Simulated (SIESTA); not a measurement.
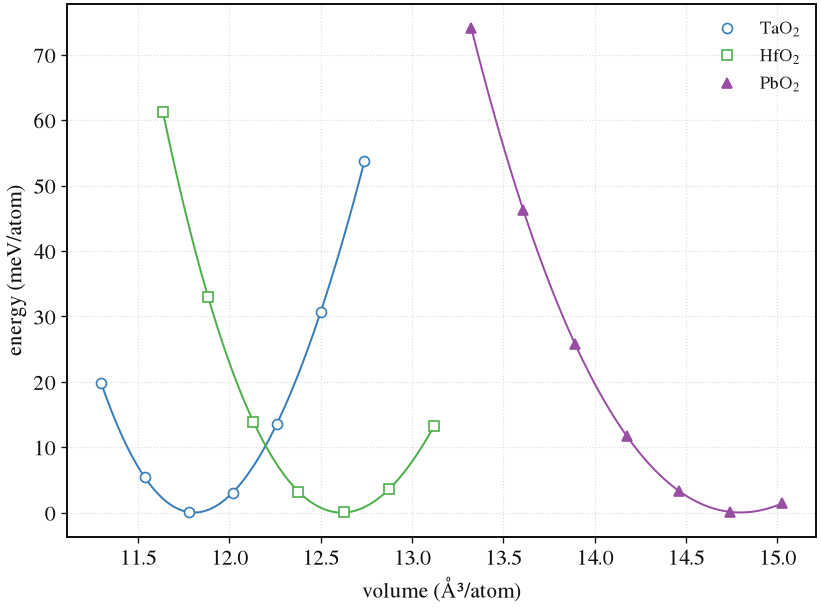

The figure shows the energy against volume, with one curve for each compound, for HfO₂, PbO₂ and TaO₂ (all in space group P4_2/mnm (No. 136)).

How it was computed, with SIESTA 5.4.2: DFT in numerical atomic orbitals with pseudopotentials, no spin polarisation; energies at scaled volumes of the given cell, shape and fractions fixed, counted from the fit's minimum, third-order Birch-Murnaghan fit. Level: PBEsol.

occupations Fermi–Dirac; smearing width 0.05 eV; potentials PseudoDojo 0.4 standard, converted to PSML, two zetas on semicore shells.

Settings that differ: TaO2: k mesh 6×6×9; HfO2: k mesh 4×4×6; PbO2: k mesh 6×6×8.

Give the values behind the plot as a table.

TaO₂:
| volume (Å³/atom) | energy (meV/atom) |
| --- | --- |
| 11.30 | 19.87 |
| 11.54 | 5.38 |
| 11.78 | 0.05 |
| 12.02 | 3.03 |
| 12.26 | 13.50 |
| 12.50 | 30.63 |
| 12.74 | 53.70 |

HfO₂:
| volume (Å³/atom) | energy (meV/atom) |
| --- | --- |
| 11.64 | 61.28 |
| 11.88 | 32.99 |
| 12.13 | 13.91 |
| 12.38 | 3.21 |
| 12.63 | 0.01 |
| 12.87 | 3.58 |
| 13.12 | 13.29 |

PbO₂:
| volume (Å³/atom) | energy (meV/atom) |
| --- | --- |
| 13.32 | 74.03 |
| 13.61 | 46.32 |
| 13.89 | 25.77 |
| 14.18 | 11.68 |
| 14.46 | 3.35 |
| 14.74 | 0.08 |
| 15.03 | 1.40 |

Limits of the calculation: mulliken charges of long orbitals; short basis over semicore shells (TaO2, HfO2); spin-orbit coupling left out, heavy elements (PbO2); the atomic fractions, and in a volume scan the shape, are frozen while scaling, which makes layered, chain and framework solids too stiff.

Timing: 3 timed runs behind this (PBEsol equation of state; inputs of 6 atoms) needed 10 to 19 min of wall time each, on one thread of various AMD EPYC, Arm Neoverse and Intel Xeon processors. The hosts were shared with other jobs.
